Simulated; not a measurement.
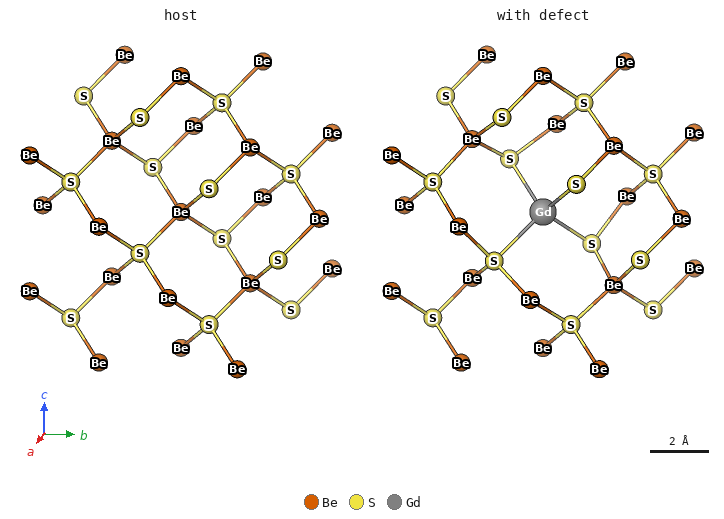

Left: perfect BeS. Right: the same region with one point defect, after relaxing the atoms in a supercell of 54 sites. Style: ball-and-stick. Shown: the atoms within 6.0 Å of one point, in a slice 4.2 Å thick across the line of sight, slightly off an axis.

Theory: DFT, PBE, plane-wave PAW, default files, scalar-relativistic. Settings: plane-wave cutoff 420 eV; k-point mesh 2 × 2 × 2; occupations fermi dirac; smearing width 0.01 eV; collinear spin. A uniform background neutralises the charged cell. The axes drawn are those of the host's conventional cell.

Q: Which defect is it?

A: A beryllium atom is replaced by gadolinium.

The charge state of the cell is +1.

Q: What does the relaxation do around it?

A: In the host the Be atom has 4 S at 2.11 Å; the Gd atom ends with 4 S at 2.51 Å. Of the host's atoms, a sulfur atom moves furthest from its site, by 0.40 Å. The cell's net moment is 7.00 μB. Relaxing the atoms from the host's sites lowers the energy by 7.21 eV.

Limits of the set-up: the cell is charged, on a uniform background, and energies carry no finite-size correction.

The run behind this (54 atoms in its input) needed 3.6 min of wall time on one thread (processor not recorded). Launch command: `dft run input.yaml --threads 1 --pin off --max-ram 3072MiB --backend cpu --events-out ev --progress --plain --runs-dir out`. The program was a development build.
